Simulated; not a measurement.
# Energy of Cu along a strain of the cell

System: Cu (P6₃/mmc, 2 atoms in the cell).
Method: DFT LDA, scalar-relativistic, plane waves, PAW, no spin polarisation.

The 6 runs differ only in the geometry, by a strain of the cell at fixed fractional positions. Against run 3, the strain is εxx = 0.98 η, εyy = 0.98 η and εzz = η. The structure derives from a Materials Project entry.

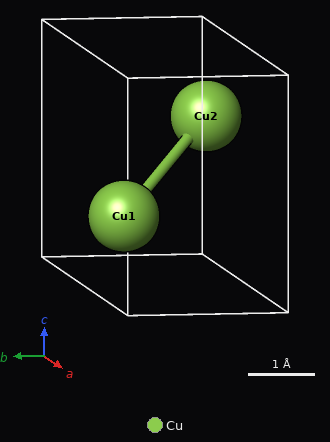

Figure 1. The structure of run 3 (ball-and-stick view of the cell of the calculation, seen at an oblique angle; atoms are numbered from 1 in the order of the input).

## Input of run 3
```yaml
crystal:
  lattice:
    - [2.4644896815, 0.0, 0.0]
    - [-1.2322448408, 2.1343106716, 0.0]
    - [0.0, 0.0, 4.0424245063]
  atoms:
    - { symbol: Cu, position: [0.3333333333, 0.6666666667, 0.25] }
    - { symbol: Cu, position: [0.6666666667, 0.3333333333, 0.75] }
basis:
  ecutwfc: 420
kpoints:
  mp_grid: { grid: [18, 18, 10] }
hamiltonian:
  xc: lda
scf:
  occupations: { method: fermi_dirac, width: 0.15 }
output:
  eigenvalues: true
phonons:
  method: dfpt
  eigenvectors: true
```

Command:
```bash
dft run input.yaml --threads 1 --pin off --max-ram 3072MiB --backend cpu --events-out ev --progress --plain --runs-dir out
```

Run 2 differs from it as follows:
```diff
-    - [2.4644896815, 0.0, 0.0]
-    - [-1.2322448408, 2.1343106716, 0.0]
-    - [0.0, 0.0, 4.0424245063]
+    - [2.4428851239, 0.0, 0.0]
+    - [-1.221442562, 2.1156005758, 0.0]
+    - [0.0, 0.0, 4.0063332158]
```

## Results, with one run withheld

```tsv
run	strain parameter η (%)	free energy per atom, from the lowest run given (meV)
1	−2.2681	60.69
2	−0.8914	?
3	0.0000	4.11
4	0.1653	2.65
5	0.8493	0.00
6	1.5243	2.45
```

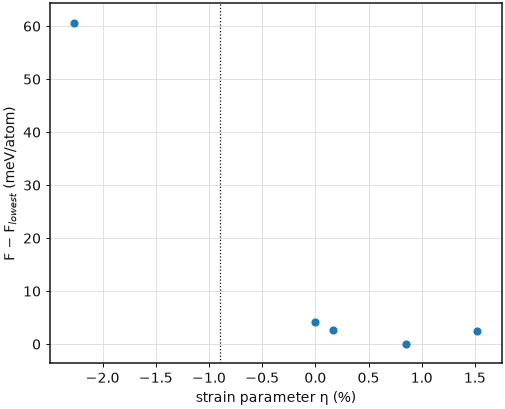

Figure 2. Free energy per atom of the runs given; the dotted line marks run 2.

What should run 2 give?

A cubic polynomial in the coordinate, fitted to the 5 runs given, misses them by under 0.01 meV per atom. With x = η − 0.0542, it reads F = 3.5953 − 9.2034 x + 6.0767 x² − 0.23552 x³ (meV per atom). At run 2 it gives 17.93 meV per atom, and the run itself gives 17.90. The fit has its minimum at η = 0.8481 %.

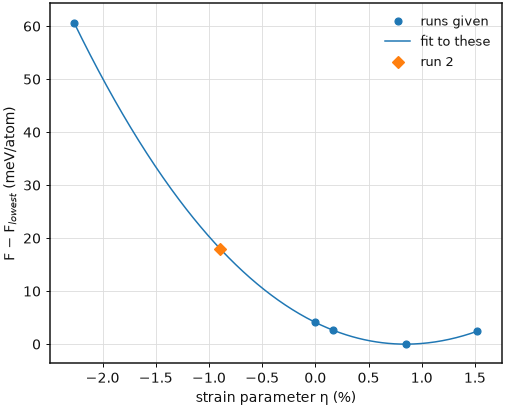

Figure 3. The fit and the withheld run.

## Output, shortened to warnings, some set-up lines, iterations and results (run 2)
```
Basis set: ecut = 420 eV, 391 PW (Γ), exchange–correlation on 36×36×60 points (8 copies of the dense FFT grid, shifted against one another)
Symmetry: 24 space group operations
k-points: 546 of 3240 (irreducible under 4 space group operations, time reversal used)
Initial density: superposition of atomic densities (neutral atoms: chi_scale 0, normalization atom), corrected by the library's trained network
[...]
SCF iter   1: F=—  HF=-13111.425667 eV  |F-HF|=—  |Δ(HF+E_count)|=         —  Δρ=2.53e-2  dr2=5.86e-2  ethr=1.77e-3  ⟨swp⟩=5.2  Hψ=46706  notcnv=0
SCF iter   2: F=—  HF=-13111.410829 eV  |F-HF|=—  |Δ(HF+E_count)|=   1.48e-2  Δρ=5.12e-3  dr2=2.01e-3  ethr=1.54e-4  ⟨swp⟩=2.1  Hψ=23240  notcnv=0  defer=2
SCF iter   3: F=—  HF=-13111.410389 eV  |F-HF|=—  |Δ(HF+E_count)|=   4.39e-4  Δρ=1.80e-3  dr2=2.19e-4  ethr=5.30e-6  ⟨swp⟩=1.1  Hψ=12637  notcnv=0  defer=2
SCF iter   4: F=—  HF=-13111.410303 eV  |F-HF|=—  |Δ(HF+E_count)|=   8.65e-5  Δρ=1.15e-4  dr2=1.09e-6  ethr=5.77e-7  ⟨swp⟩=2.0  Hψ=18698  notcnv=0  defer=2
SCF iter   5: F=—  HF=-13111.410300 eV  |F-HF|=—  |Δ(HF+E_count)|=   2.27e-6  Δρ=5.87e-6  dr2=2.97e-9  ethr=2.86e-9  ⟨swp⟩=2.2  Hψ=21259  notcnv=0  defer=2
SCF iter   6: F=—  HF=-13111.410300 eV  |F-HF|=—  |Δ(HF+E_count)|=  7.42e-10  Δρ=5.29e-7  dr2=1.43e-11  ethr=7.82e-12  ⟨swp⟩=2.0  Hψ=22901  notcnv=0  defer=2
SCF iter   7: F=-13111.410300 eV  HF=-13111.410300 eV  |F-HF|=1.82e-12  |Δ(HF+E_count)|=  1.09e-11  Δρ=1.80e-8  dr2=2.95e-14  ethr=1.00e-12  ⟨swp⟩=5.3  Hψ=55967  notcnv=0
SCF 1 converged in 7 iterations: F = -13111.410300 eV  dr2 = 2.95e-14
DFPT response loops at Γ: preconditioner auto → Kerker (q_TF=auto, 3.019 Å⁻¹) (partly filled bands, converged f_vac=0.000); β = 1.00, the filter's whole step (`scf.mixing.beta` (0.50) is not read by the response loops under this deck's `scf.mixing.preconditioner`; to damp them name `kerker` or …
SCF converged after 7 iterations
Free energy (F): -13111.410300 eV
Harris-Foulkes:  -13111.410300 eV  (|F-HF|=1.82e-12)
Internal energy: -13111.363142 eV  (E = F + TS)
E sigma→0 (E₀):  -13111.386721 eV
Entropy (-TS):   -0.047158 eV (-23.579 meV/atom)
Fermi energy:    19.348211 eV
--- Per-component energies (eV) ---
  E_band       = -627.750097
  E_kinetic    = 604.773456
  E_local      = -7614.680920  (includes V_loc(G=0)·N_el)
  E_nonlocal   = 786.085911
  E_hartree    = 3364.640583
  E_xc         = -180.897608
  E_vxc        = -234.656544  (∫ρ·V_xc dr)
  E_paw        = -3183.601795  (= ΣΔE_a)
  E_vpaw       = -898.553600  (= ΣTr[D̂ρ^β])
  E_aug_tail   = 0.000444  (compensation charges beyond the density's cutoff)
  E_ewald      = -6888.582533
  E_core_change = 0.899320  (= ΣΔE_core)
  E_smearing   = -0.047158  (= −TS)
  E_closure    = -0.000000  (closes the sum)
  Σ components = -13111.410300   (vs F -13111.410300, Δ=0.00e0)
--- Phonons (Γ-DFPT): 2 representative perturbations + reference, on 546 of 3240 k-points (Σ response iterations 7) ---
  k mesh reduced under 4 symmetry operations, with k and −k counted as one. Each operation leaves every solved displacement unchanged or reverses it
  ASR residual: 2.062e-4 → 0.000e0 eV/Å²; symmetrization residual: 1.646e-9 eV/Å²
  ASR residual per site (eV/Å²): 2.06e-4 2.06e-4
  Γ frequencies (cm⁻¹): 0.00 0.00 0.00 125.36 125.36 305.09
  non-analytic LO–TO correction: not included (Born effective charges unavailable; polar crystals: no LO–TO splitting at Γ)
```

Notes: Results are sensitive to the k-point mesh.

Cost: 6 timed runs behind this (LDA phonon) took 27 to 30 s of wall time each (median 28 s), on one thread of AMD EPYC 9R45 (Zen 5). The hosts were shared, and the program was a development build.
